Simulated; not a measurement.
Run report: SrSeO$_{3}$ (charge +1), single-point calculation

The run: single-point calculation of SrSeO$_{3}$ (P2₁/m, 10 atoms in the cell, total charge +1). Method and program: DFT, r2SCAN, plane waves, PAW, no spin polarisation.

The structure derives from an entry of the Crystallography Open Database. Figures and captions count atoms from 1; the log counts them from 0 in places.

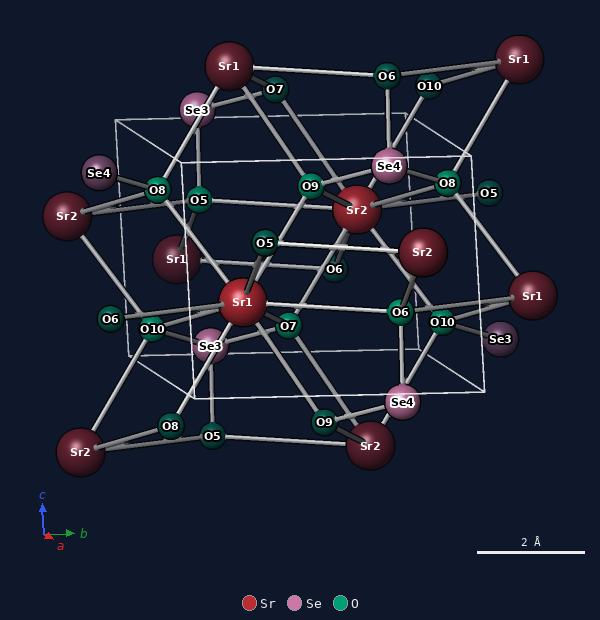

Figure 1. The input geometry (ball-and-stick view of the cell of the calculation, seen slightly off an axis; neighbours outside the cell are drawn fainter; atoms are numbered from 1 in the order of the input).

**The input**
```yaml
crystal:
  lattice:
    - [6.635424, 0.0, 0.0]
    - [0.0, 5.52925, 0.0]
    - [-1.346879, 0.0, 4.292898]
  atoms:
    - { symbol: Sr, position: [0.7016, 0.25, 0.3473] }
    - { symbol: Sr, position: [0.2984, 0.75, 0.6527] }
    - { symbol: Se, position: [0.1566, 0.25, 0.0639] }
    - { symbol: Se, position: [0.8434, 0.75, 0.9361] }
    - { symbol: O, position: [0.1081, 0.25, 0.6735] }
    - { symbol: O, position: [0.8919, 0.75, 0.3265] }
    - { symbol: O, position: [0.3287, 0.4855, 0.1743] }
    - { symbol: O, position: [0.6713, 0.9855, 0.8257] }
    - { symbol: O, position: [0.6713, 0.5145, 0.8257] }
    - { symbol: O, position: [0.3287, 0.0145, 0.1743] }
  symmetry: { tolerance: 0.0003 }
kpoints:
  mp_grid: { grid: [3, 3, 4], shift: [0, 0, 0] }
magnetization:
  spin_polarized: false
scf:
  occupations: { method: fermi_dirac }
  convergence: { dr2_threshold: 1.0e-11 }
hamiltonian:
  pseudopotentials: { kind: paw }
  xc: r2scan
total_charge: 1
basis:
  ecutwfc: 500
output:
  forces: true
  stress: true
  eigenvalues: true
  write_density: true
  write_potential: true
  elf: true
  volumetric_format: npy
```

Run on 1 thread of an x86-64 CPU, shared host.

Launched with:
```bash
dft run input.yaml --threads 1 --pin off --max-ram 2560MiB --backend cpu --events-out ev --progress --plain --runs-dir out
```

**Output**
```
Engine: dft, x86_64-unknown-linux-gnu
Pseudopotentials: kind: paw
Pseudopotential: Sr, paw, valence charge 10, recommended cutoff 500 eV (meta_gga), Sr.paw
Pseudopotential: Se, paw, valence charge 16, recommended cutoff 500 eV (meta_gga), Se.paw
Pseudopotential: O, paw, valence charge 6, recommended cutoff 500 eV (meta_gga), O.paw
Functional definition: r2SCAN
  parameter k0 = 0.174
  parameter k1 = 0.065
  parameter a1 = 4.9479
  exchange = r2scan_x(k0 = k0, k1 = k1, a1 = a1)
  correlation = r2scan_c
Crystal: 10 atoms, lattice volume = 157.502 Å³
Basis set: ecut = 500 eV, 3979 PW (Γ), exchange–correlation on 200×180×144 points (64 copies of the dense FFT grid, shifted against one another)
Bands: 54, of which v1, the nominal top of the filled ones, is band 44 counted from 1 (43 counted from 0)
Symmetry: 4 space group operations
Space group: P21/m (ITA 11), of the structure as read, at distance tolerance 1.6e-3 Å
k-points: 14 of 36
Non-local potential: Sr, projectors of the file, l = 0: 3, l = 1: 2, l = 2: 2
Non-local potential: Se, projectors of the file, l = 0: 2, l = 1: 2, l = 2: 3, l = 3: 1
Non-local potential: O, projectors of the file, l = 0: 2, l = 1: 2, l = 2: 1
PAW form: soft (Blöchl's): semilocal exchange-correlation on the pseudo side does not see the compensation charge
PAW frozen core: Sr, regenerated for the run's functional (the file was generated under x = pbe(κ = 0.804, μ = 0.2195149727645171), c = pbe(β = 0.06672455060314922))
PAW frozen core: Se, regenerated for the run's functional (the file was generated under x = pbe(κ = 0.804, μ = 0.2195149727645171), c = pbe(β = 0.06672455060314922))
PAW frozen core: O, regenerated for the run's functional (the file was generated under x = pbe(κ = 0.804, μ = 0.2195149727645171), c = pbe(β = 0.06672455060314922))
PAW one-centre angular grid: Sr, 302 points (default); XC on 160 Gauss nodes
PAW one-centre angular grid: Se, 590 points (default); XC on 160 Gauss nodes
PAW one-centre angular grid: O, 302 points (default); XC on 160 Gauss nodes
Initial density: superposition of atomic densities (neutral atoms scaled as one to the charged cell's electrons: chi_scale 0, normalization atom), corrected by the library's trained network
Initial wavefunctions: pseudopotential atomic-orbital guess
Functional: x = r2scan, c = r2scan; τ floored in thin density (d = 2e-4 eV/Å³)
SCF iter   1: F=—  HF=-21488.933919 eV  |F-HF|=—  |Δ(HF+E_count)|=         —  Δρ=2.52e-2  dr2=8.27e-1  dr2_τ=4.73e-1  ethr=1.77e-3  ⟨swp⟩=9.4  Hψ=3838  notcnv=0  defer=1
preconditioner: auto → LDOS  [metal: Δε(μ)=0.100 eV  Ē_g=15.788 eV  σ=0.100 eV  W_gap=0.23  n_scr=40 (ndim 8)  ℏωp=23.5 eV  f_vac=0.048  D(μ)=4.69/eV (n_scr^D=36)  β→1.0]
SCF iter   2: F=—  HF=-21488.823680 eV  |F-HF|=—  |Δ(HF+E_count)|=   1.10e-1  Δρ=1.03e-2  dr2=2.28e-1  dr2_τ=1.21e-2  ethr=9.51e-4  ⟨swp⟩=3.9  Hψ=1682  notcnv=0  defer=58
SCF iter   3: F=—  HF=-21488.751979 eV  |F-HF|=—  |Δ(HF+E_count)|=   7.17e-2  Δρ=2.89e-3  dr2=1.54e-2  dr2_τ=2.13e-3  ethr=2.63e-4  ⟨swp⟩=3.0  Hψ=1437  notcnv=0  defer=58
SCF iter   4: F=—  HF=-21488.747904 eV  |F-HF|=—  |Δ(HF+E_count)|=   4.08e-3  Δρ=1.04e-3  dr2=1.75e-3  dr2_τ=8.67e-5  ethr=1.77e-5  ⟨swp⟩=2.0  Hψ=1311  notcnv=0  defer=58
SCF iter   5: F=—  HF=-21488.748202 eV  |F-HF|=—  |Δ(HF+E_count)|=   2.99e-4  Δρ=4.37e-4  dr2=3.14e-4  dr2_τ=1.68e-5  ethr=2.01e-6  ⟨swp⟩=2.0  Hψ=973  notcnv=0  defer=58
SCF iter   6: F=—  HF=-21488.748223 eV  |F-HF|=—  |Δ(HF+E_count)|=   2.02e-5  Δρ=2.01e-4  dr2=9.30e-5  dr2_τ=1.77e-6  ethr=3.61e-7  ⟨swp⟩=2.1  Hψ=939  notcnv=0  defer=58
SCF iter   7: F=—  HF=-21488.748194 eV  |F-HF|=—  |Δ(HF+E_count)|=   2.91e-5  Δρ=7.32e-5  dr2=1.22e-5  dr2_τ=3.37e-7  ethr=1.07e-7  ⟨swp⟩=2.0  Hψ=921  notcnv=0  defer=58
SCF iter   8: F=—  HF=-21488.748191 eV  |F-HF|=—  |Δ(HF+E_count)|=   2.46e-6  Δρ=2.17e-5  dr2=9.17e-7  dr2_τ=5.14e-8  ethr=1.40e-8  ⟨swp⟩=2.0  Hψ=1060  notcnv=0  defer=58
SCF iter   9: F=—  HF=-21488.748323 eV  |F-HF|=—  |Δ(HF+E_count)|=   1.32e-4  Δρ=9.52e-6  dr2=1.58e-7  dr2_τ=7.15e-9  ethr=1.05e-9  ⟨swp⟩=2.0  Hψ=1116  notcnv=0  defer=58
SCF iter  10: F=—  HF=-21488.748323 eV  |F-HF|=—  |Δ(HF+E_count)|=   2.18e-8  Δρ=4.68e-6  dr2=3.72e-8  dr2_τ=1.53e-9  ethr=1.82e-10  ⟨swp⟩=2.4  Hψ=1041  notcnv=0  defer=58
SCF iter  11: F=—  HF=-21488.748323 eV  |F-HF|=—  |Δ(HF+E_count)|=   3.92e-9  Δρ=1.28e-6  dr2=2.59e-9  dr2_τ=1.16e-10  ethr=4.27e-11  ⟨swp⟩=2.1  Hψ=859  notcnv=0  defer=58
SCF iter  12: F=—  HF=-21488.748323 eV  |F-HF|=—  |Δ(HF+E_count)|=  3.64e-11  Δρ=2.99e-7  dr2=1.99e-10  dr2_τ=1.38e-11  ethr=2.98e-12  ⟨swp⟩=2.0  Hψ=976  notcnv=0  defer=58
SCF iter  13: F=-21488.748323 eV  HF=-21488.748323 eV  |F-HF|=0.00e0  |Δ(HF+E_count)|=  4.37e-11  Δρ=8.12e-8  dr2=8.44e-12  dr2_τ=1.32e-12  ethr=1.00e-12  ⟨swp⟩=14.3  Hψ=5000  notcnv=0
SCF 1 converged in 13 iterations: F = -21488.748323 eV  dr2 = 8.44e-12
  greatest PAW one-centre occupation: 1.000 electrons in one spin orbital (limit 2), on the Se atom at site 3 (counted from 0), in its partial waves of l = 2
```

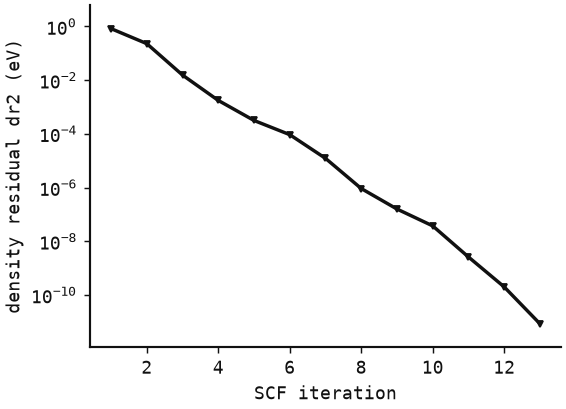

Figure 2. Convergence of the self-consistent field: density residual dr2 against the SCF iteration. The residual falls at every step.

```
SCF converged after 13 iterations
Free energy (F): -21488.748323 eV
Harris-Foulkes:  -21488.748323 eV  (|F-HF|=0.00e0)
Internal energy: -21488.588716 eV  (E = F + TS)
E sigma→0 (E₀):  -21488.668519 eV
Entropy (-TS):   -0.159608 eV (-15.961 meV/atom)
Fermi energy:    5.558599 eV
--- Per-component energies (eV) ---
  E_band       = -1162.799252
  E_kinetic    = 1764.057620
  E_local      = -9224.171094  (includes V_loc(G=0)·N_el)
  E_nonlocal   = -487.790825
  E_hartree    = 3905.126919
  E_xc         = -951.622558
  E_vxc        = -1187.931033  (∫ρ·V_xc dr)
  E_paw        = -10250.945372  (= ΣΔE_a)
  E_vpaw       = 90.514023  (= ΣTr[D̂ρ^β])
  E_aug_tail   = 0.005543  (compensation charges beyond the density's cutoff)
  E_vtau       = 72.262569  (kinetic-family band-sum trace: ∫τ·v_τ [+ j·A + Jᵃ·Aᵃ] dr)
  E_ewald      = -6239.235688
  E_core_change = -4.013259  (= ΣΔE_core)
  E_smearing   = -0.159608  (= −TS)
  E_closure    = -0.000000  (closes the sum)
  E_deformation_potential = 14.826502  (in the stress; not in F)
  Σ components = -21488.748323   (vs F -21488.748323, Δ=0.00e0)
--- Forces (eV/Å), atoms counted from 1 ---
  atom   1  Sr    -0.23443478     0.00000000    -0.00612567
  atom   2  Sr     0.23443478     0.00000000     0.00612567
  atom   3  Se     1.94806310     0.00000000     0.12155969
  atom   4  Se    -1.94806310     0.00000000    -0.12155969
  atom   5  O     -0.56135850     0.00000000    -0.23059783
  atom   6  O      0.56135850     0.00000000     0.23059783
  atom   7  O     -0.63656764     0.01594993    -0.01421859
  atom   8  O      0.63656764     0.01594993     0.01421859
  atom   9  O      0.63656764    -0.01594993     0.01421859
  atom  10  O     -0.63656764    -0.01594993    -0.01421859
  max |Σ_I F_I| component: 6.94e-18 eV/Å
--- Stress (GPa, compression-positive) ---
       -0.444371       0.000000       0.648727
        0.000000       2.745393       0.000000
        0.648727       0.000000       1.591112
  P = ⅓ Tr σ = 1.2974 GPa (12.974 kbar)
--- Band table (eV; the first three rows and the last of 14) ---
  k-point 0: bands = ["-44.0622", "-44.0616", "-44.0568", "-44.0561", "-43.9603", "-43.9599", "-43.9538", "-43.9537", "-43.9138", "-43.9136", "-27.2903", "-27.2752", "-15.4356", "-15.2552", "-12.6732", "-12.6609", "-12.5884", "-12.4080", "-8.6965", "-8.6764", "-8.6297", "-8.6252", "-8.5760", "-8.5233", "-4.5211", "-4.1996", "0.1410", "0.1692", "0.2913", "0.3988", "1.2904", "1.5244", "3.2591", "3.5342", "3.6371", "3.8733", "4.1425", "4.2526", "4.7118", "4.8224", "4.9730", "5.0564", "5.2033", "5.2254", "10.4865", "12.1165", "12.1408", "13.2345", "13.5504", "13.7608", "13.7807", "14.0689", "14.4871", "14.9769"]
  k-point 1: bands = ["-44.0621", "-44.0616", "-44.0568", "-44.0561", "-43.9603", "-43.9599", "-43.9538", "-43.9537", "-43.9138", "-43.9136", "-27.2856", "-27.2747", "-15.4032", "-15.2433", "-12.7161", "-12.6332", "-12.5979", "-12.4146", "-8.7524", "-8.6778", "-8.6686", "-8.6591", "-8.6028", "-8.5796", "-4.7147", "-4.4114", "0.3123", "0.4607", "0.5891", "0.9789", "1.2085", "1.5433", "3.1684", "3.5401", "3.7222", "3.7882", "4.1483", "4.4425", "4.5029", "4.8802", "5.0934", "5.1626", "5.1806", "5.4381", "10.3412", "11.6898", "12.0159", "12.5819", "13.0874", "13.4818", "14.0432", "14.2992", "14.5894", "14.6925"]
  k-point 2: bands = ["-44.0621", "-44.0616", "-44.0568", "-44.0561", "-43.9603", "-43.9599", "-43.9538", "-43.9536", "-43.9138", "-43.9136", "-27.2794", "-27.2758", "-15.3696", "-15.2318", "-12.7953", "-12.6378", "-12.4972", "-12.4574", "-8.7609", "-8.7362", "-8.7182", "-8.6948", "-8.6369", "-8.6268", "-4.8587", "-4.5691", "0.4307", "0.6637", "1.0377", "1.1294", "1.3726", "1.5617", "3.1632", "3.3902", "3.6929", "3.7593", "4.3292", "4.6786", "4.6980", "4.8185", "5.0035", "5.2542", "5.3677", "5.6344", "10.2269", "11.1443", "11.1832", "12.0275", "12.4791", "13.1505", "14.1615", "14.7289", "14.8788", "14.9376"]
  k-point 13: bands = ["-44.0620", "-44.0618", "-44.0566", "-44.0563", "-43.9602", "-43.9600", "-43.9538", "-43.9537", "-43.9138", "-43.9137", "-27.2823", "-27.2775", "-15.3384", "-15.2615", "-12.7317", "-12.6458", "-12.6250", "-12.5368", "-8.7059", "-8.6878", "-8.6360", "-8.6238", "-8.5811", "-8.5278", "-4.6047", "-4.4599", "0.3264", "0.4710", "0.7494", "0.8972", "1.1768", "1.6760", "3.1948", "3.4640", "3.6019", "3.7553", "4.1877", "4.4018", "4.4866", "4.5984", "4.8452", "5.0201", "5.2488", "5.5015", "10.5431", "11.4974", "12.4865", "12.5273", "13.1456", "13.3762", "13.8448", "14.5300", "14.7766", "15.0380"]
```

**File rho_z.tsv**
```
# z_ang	rho[e/angstrom^3]
# format = dft-planar-average/11
# lattice	6.635424000	0.000000000	0.000000000
# lattice	0.000000000	5.529250000	0.000000000
# lattice	-1.346879000	0.000000000	4.292898000
# sites	10
# site	38	4.187642402	1.382312500	1.490923475
# site	38	1.100902598	4.146937500	2.801974525
# site	34	0.953041830	1.382312500	0.274316182
# site	34	4.335503170	4.146937500	4.018581818
# site	8	-0.189833672	1.382312500	2.891266803
# site	8	5.478378672	4.146937500	1.401631197
# site	8	1.946302859	2.684450875	0.748252121
# site	8	3.342242141	5.449075875	3.544645879
# site	8	3.342242141	2.844799125	3.544645879
# site	8	1.946302859	0.080174125	0.748252121
0.000000	7.399609e-1
0.124979	7.680365e-1
0.249957	8.160666e-1
0.374936	8.220720e-1
0.499914	7.729797e-1
0.624893	7.051042e-1
0.749871	6.522540e-1
0.874850	6.209976e-1
0.999829	5.982072e-1
1.124807	5.705372e-1
1.249786	5.366702e-1
1.374764	5.013689e-1
1.499743	4.639265e-1
1.624721	4.195114e-1
1.749700	3.691611e-1
1.874679	3.187333e-1
1.999657	2.748643e-1
2.124636	2.450110e-1
2.249614	2.345244e-1
2.374593	2.450110e-1
2.499571	2.748643e-1
2.624550	3.187333e-1
2.749528	3.691611e-1
2.874507	4.195114e-1
2.999486	4.639265e-1
3.124464	5.013689e-1
3.249443	5.366702e-1
3.374421	5.705372e-1
3.499400	5.982072e-1
3.624378	6.209976e-1
3.749357	6.522540e-1
3.874336	7.051042e-1
3.999314	7.729797e-1
4.124293	8.220720e-1
4.249271	8.160666e-1
4.374250	7.680365e-1
```

**File v_z.tsv**
```
# z_ang	v_es[eV]	v_tot[eV]
# format = dft-planar-average/11
# xc	r2scan
# density_cutoff_ev	2000
# datasets	Sr=:simpson_from_first_knot:soft:shift=0	Se=:simpson_from_first_knot:soft:shift=0	O=:simpson_from_first_knot:soft:shift=0
# lattice	6.635424000	0.000000000	0.000000000
# lattice	0.000000000	5.529250000	0.000000000
# lattice	-1.346879000	0.000000000	4.292898000
# sites	10
# site	38	4.187642402	1.382312500	1.490923475
# site	38	1.100902598	4.146937500	2.801974525
# site	34	0.953041830	1.382312500	0.274316182
# site	34	4.335503170	4.146937500	4.018581818
# site	8	-0.189833672	1.382312500	2.891266803
# site	8	5.478378672	4.146937500	1.401631197
# site	8	1.946302859	2.684450875	0.748252121
# site	8	3.342242141	5.449075875	3.544645879
# site	8	3.342242141	2.844799125	3.544645879
# site	8	1.946302859	0.080174125	0.748252121
0.000000	5.716923e0	-4.506488e0
0.124979	5.443192e0	-4.798348e0
0.249957	4.858691e0	-5.377448e0
0.374936	4.282038e0	-6.021601e0
0.499914	3.828554e0	-6.693773e0
0.624893	3.502366e0	-7.214979e0
0.749871	3.170511e0	-7.699176e0
0.874850	2.683982e0	-8.330056e0
0.999829	2.208968e0	-8.884458e0
1.124807	1.890201e0	-9.165533e0
1.249786	1.747253e0	-9.087592e0
1.374764	1.839626e0	-8.641189e0
1.499743	2.125442e0	-7.939175e0
1.624721	2.500483e0	-7.108122e0
1.749700	3.154430e0	-6.013247e0
1.874679	4.122835e0	-4.632750e0
1.999657	5.203652e0	-3.230191e0
2.124636	6.124583e0	-2.154261e0
2.249614	6.501826e0	-1.741935e0
2.374593	6.124583e0	-2.154261e0
2.499571	5.203652e0	-3.230191e0
2.624550	4.122835e0	-4.632750e0
2.749528	3.154430e0	-6.013247e0
2.874507	2.500483e0	-7.108122e0
2.999486	2.125442e0	-7.939175e0
3.124464	1.839626e0	-8.641189e0
3.249443	1.747253e0	-9.087592e0
3.374421	1.890201e0	-9.165533e0
3.499400	2.208968e0	-8.884458e0
3.624378	2.683982e0	-8.330056e0
3.749357	3.170511e0	-7.699176e0
3.874336	3.502366e0	-7.214979e0
3.999314	3.828554e0	-6.693773e0
4.124293	4.282038e0	-6.021601e0
4.249271	4.858691e0	-5.377448e0
4.374250	5.443192e0	-4.798348e0
```

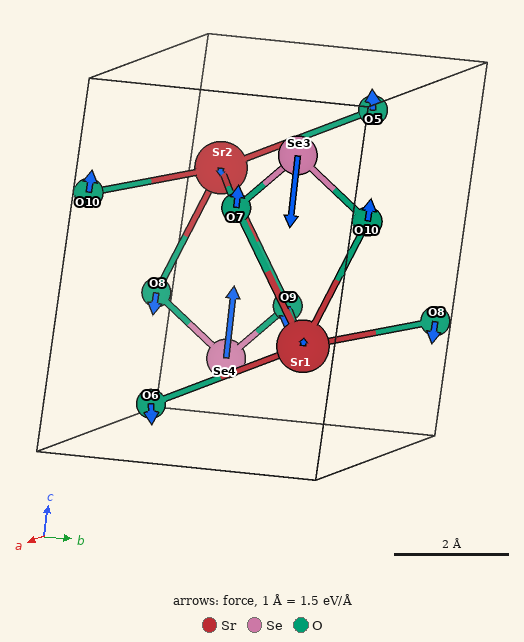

Figure 3. Forces on the atoms as blue arrows (ball-and-stick view of the cell of the calculation, set on other vectors, seen slightly off an axis; atoms are numbered from 1 in the order of the input). The largest act on Se3, Se4 (1.95 eV/Å); O7, O8, O9, O10 (0.64 eV/Å); O5, O6 (0.61 eV/Å). The geometry is not a stationary point of this energy.

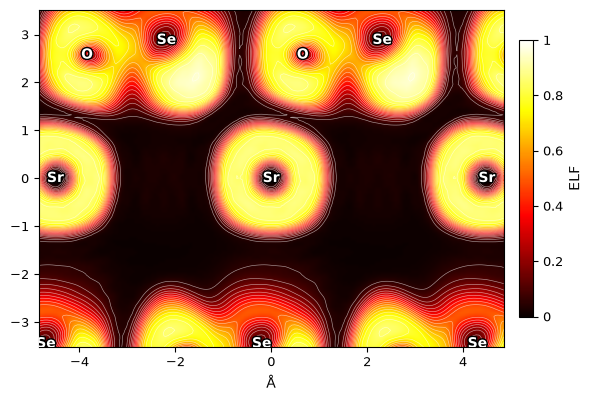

Figure 4. Electron localisation function on the (010) plane of the conventional cell. The section cuts through Sr, Se and O sites. Sr–O (2.66 Å): the ELF is about 0.05 at the midpoint (a polar contact without a shared pair, in a metal). The strong features right at Sr lie inside the PAW spheres (semicore, d or f shells) and say nothing about bonding. The fields are those of the smooth PAW valence density.

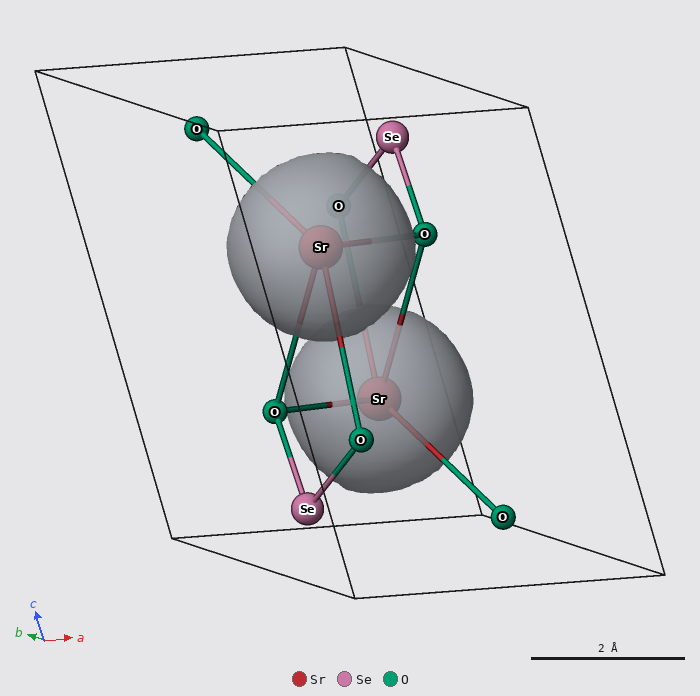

Figure 5. Isosurface of the valence charge density (pseudo) at 0.2 e/Å³ (grey), seen at an oblique angle. Sticks mark near contacts. The outline is the cell set on symmetry axes. At this value the density breaks into separate islands; it holds about 90 % of the electrons treated as valence (semicore included). It is pinched off along the Sr–O (2.66 Å), Sr–O (2.72 Å) and Sr–O (3.05 Å) contacts. On the grid the lowest density along these lines, outside the cores, is 1.5 e/Å³ (Se–O, 1.69 Å), 0.17 e/Å³ (Sr–O, 2.66 Å), 0.14 e/Å³ (Sr–O, 2.72 Å) and 0.07 e/Å³ (Sr–O, 3.05 Å).

**Summary**

| quantity | value |
| --- | --- |
| outcome | converged |
| space group (tolerance 0.01 Å) | P2₁/m (11) |
| electrons treated | 87 |
| free energy | −21488.7483 eV |
| Fermi energy | 5.559 eV |
| pressure | 1.30 GPa |
| largest force (length of the vector) | 1.952 eV/Å |
| wall time | 15 s |
| peak memory | 0.94 GiB |

Settings noted for this run: scf.convergence.dr2_threshold set to 1e-11. The cell holds an odd number of electrons but the run has no spin polarisation.
